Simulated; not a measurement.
**Geometry relaxation, with input and output: Co (part 3 of 3)**

Continued. System: Co (slab, 3 atoms in the cell). Method: DFT PBEsol, scalar-relativistic, plane waves, PAW, spin-polarised; cutoff 420 eV, 12×12×1 k-mesh, Gaussian smearing of 0.1 eV, collinear spins. The structure derives from an entry of the Crystallography Open Database. The input holds or restrains some coordinates. It belongs to a series of runs on one base structure; here: clean slab, lower half held.

Geometry of the input (Å; fractional positions):
```
2.4564  0.0000  0.0000
-1.2282  2.1273  0.0000
0.0000  0.0000  20.9694
Co 0.3333  0.6667  0.4054
Co 0.6667  0.3333  0.5000
Co 0.3333  0.6667  0.5946
```

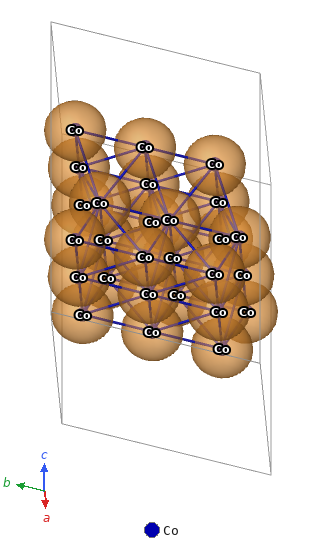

**Figure 1.** Isosurface of the valence pseudo-density at 0.5 e/Å³ (orange), seen at an oblique angle. Sticks mark near contacts. At this value the density breaks into separate islands; it holds about 85 % of the electrons treated as valence (semicore included). It is pinched off along the Co–Co (2.41 Å) and Co–Co (2.46 Å) contacts. On the grid the lowest density along these lines, outside the cores, is 0.39 e/Å³ (Co–Co, 2.41 Å) and 0.36 e/Å³ (Co–Co, 2.46 Å). In a PAW calculation such maps are meaningful between the atoms, not at the nuclei.

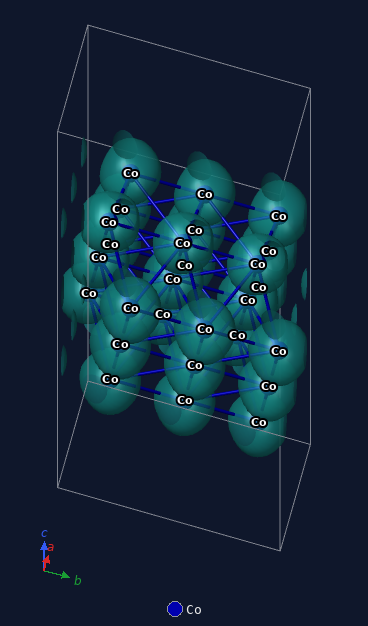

**Figure 2.** Isosurfaces of the magnetisation density (up minus down) at +0.1 (teal) and −0.1 e/Å³ (pink), seen at an oblique angle. Sticks mark near contacts. The cell of the calculation (3 atoms) carries 5.1 μB net. Only one sign reaches the isovalue.

Key numbers:

- outcome: converged under the restraints of the input
- electrons treated: 51
- free energy: −15277.3013 eV
- work function, top face: 5.12 eV
- work function, bottom face: 5.12 eV
- Fermi energy: 1.990 eV
- gap on the k-point mesh: none (metallic)
- net moment of the cell: 5.09 μB
- integrated absolute moment: 5.51 μB
- final volume: 109.58 Å³
- work function (upper face): 5.12 eV
- largest force (length of the vector) at the end, held atoms and coordinates included: 0.005 eV/Å
- hardware: 1 thread of Intel Xeon (Granite Rapids), 32 GiB of memory available, shared host
- wall time: 34 s
- peak memory: 0.47 GiB

The program warns: the exchange-correlation potential is rough where the density is thin.
